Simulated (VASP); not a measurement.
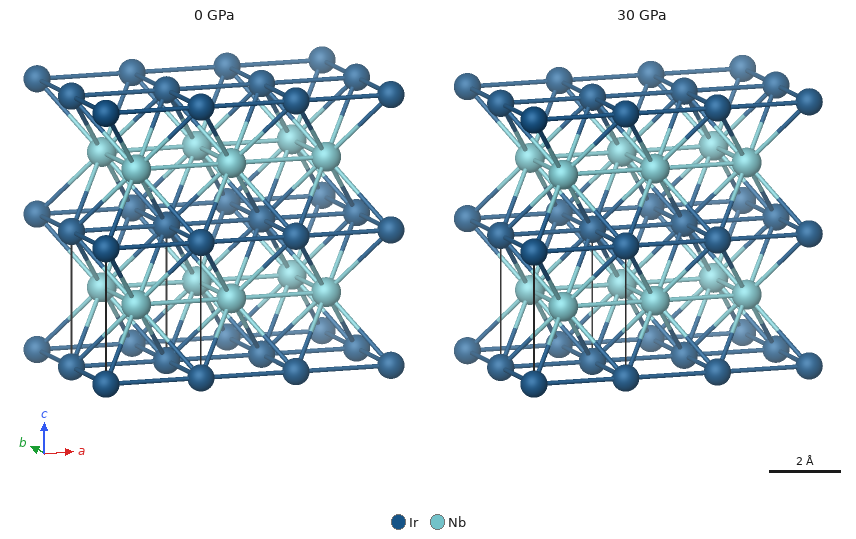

Solid NbIr (set up in P4/mmm), relaxed (cell and atoms) at several target pressures. The picture shows the first and the last member. Style: ball-and-stick. Shown: the cell of the calculation, repeated 3 × 2 × 2 with one cell outlined, slightly off an axis.

Computed with VASP 6.6.1: PBE, VASP PAW PBE potentials, recommended. Set-up: plane-wave cutoff 600 eV; k-point mesh 9 × 9 × 7; occupations fermi-dirac; smearing width 0.05 eV; no spin polarisation.

| pressure (GPa) | volume (Å³/atom) | a (Å) | c (Å) |
| --- | --- | --- | --- |
| 0 | 16.024 | 2.865 | 3.904 |
| 2 | 15.913 | 2.857 | 3.898 |
| 5 | 15.734 | 2.845 | 3.887 |
| 10 | 15.463 | 2.827 | 3.871 |
| 20 | ? | ? | ? |
| 30 | 14.583 | 2.767 | 3.809 |

Estimate the missing row from the others, and compare with the calculation.

Answer. Murnaghan's form V = V₀(1 + B′P/B₀)^(−1/B′), with V₀ = 16.024 Å³ from the row at zero pressure, fits the other rows with B₀ = 263 GPa and B′ = 3.90 (largest miss 0.009 Å³). At 20 GPa it gives 16.024 × (1 + 3.90 × 20/263)^(−1/3.90) = 14.992 Å³ per atom. The calculation gives 14.985 Å³/atom (a = 2.795 Å, c = 3.837 Å). The estimate is 0.007 Å³/atom too high. From the first member to the last: Ir–Ir 2.865 → 2.767 Å, Nb–Nb 2.865 → 2.767 Å, Ir–Nb 2.813 → 2.730 Å.

The whole series:

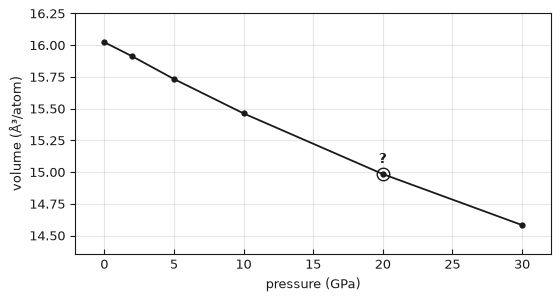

Timing: 6 timed runs behind this (PBE cell relaxation; inputs of 2 atoms) took 1.8 to 3.1 min of wall time each (median 2.4 min), on one MPI rank of Intel Xeon Platinum 8375C (Ice Lake). Launch command: `mpirun -np 1 vasp_std > vasp.out`. The hosts were shared with other jobs, which can slow a run.
